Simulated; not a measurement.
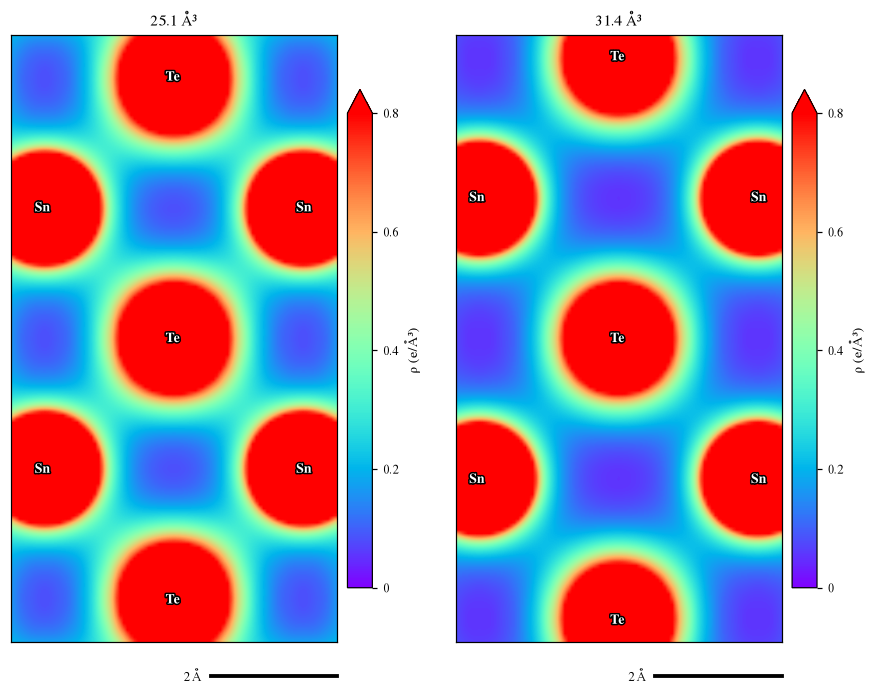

SnTe. The valence charge density (pseudo) of cells scaled evenly to different volumes (given per atom above each panel), on the (110) plane of each (indices in the axes of the cell below), at one length scale and on one colour scale.

Theory: Kohn-Sham DFT of a periodic cell, PBE, built-in PAW.

The density is the valence pseudo-density of a PAW calculation; it isn't the true density close to the nuclei.

The largest cell:

```yaml
crystal:
  lattice:
    - [0.00000, 3.15572, 3.15572]
    - [3.15572, 0.00000, 3.15572]
    - [3.15572, 3.15572, 0.00000]
  atoms:
    - { symbol: Te, position: [0.50000, 0.50000, 0.50000] }
    - { symbol: Sn, position: [0.00000, 0.00000, 0.00000] }
```

| volume (Å³/atom) | Sn–Te contact in the plane (Å) | ρ at its midpoint (e/Å³) | pressure (GPa) | 
| --- | --- | --- | --- |
| 25.10 | 2.928 | 0.314 | 20.0 | 
| 27.75 | 3.027 | ? | ? | 
| 31.43 | 3.156 | 0.222 | 2.0 | 

**Estimate the missing row, and compare with the calculation.**

Over the known rows ln ρ falls by 1.52 per Å of Sn–Te distance (the line through the two), which gives 0.270 e/Å³ at 3.027 Å; the calculation gives 0.270 e/Å³. For the pressure, a straight line in volume between the neighbouring rows gives 12.5 GPa; the calculation gives 10.0, lower because pressure rises ever faster on compression.

Timing: 3 timed runs behind this (PBE cell relaxation; inputs of 2 atoms) took 3.5 to 4.8 s of wall time each, on 2 threads of Arm Neoverse V2. Launch command: `dft run input.yaml --threads 2 --pin off --max-ram 5632MiB --backend cpu --events-out ev --progress --plain --runs-dir out`. The hosts were shared, so the times are rough. The program was a development build.
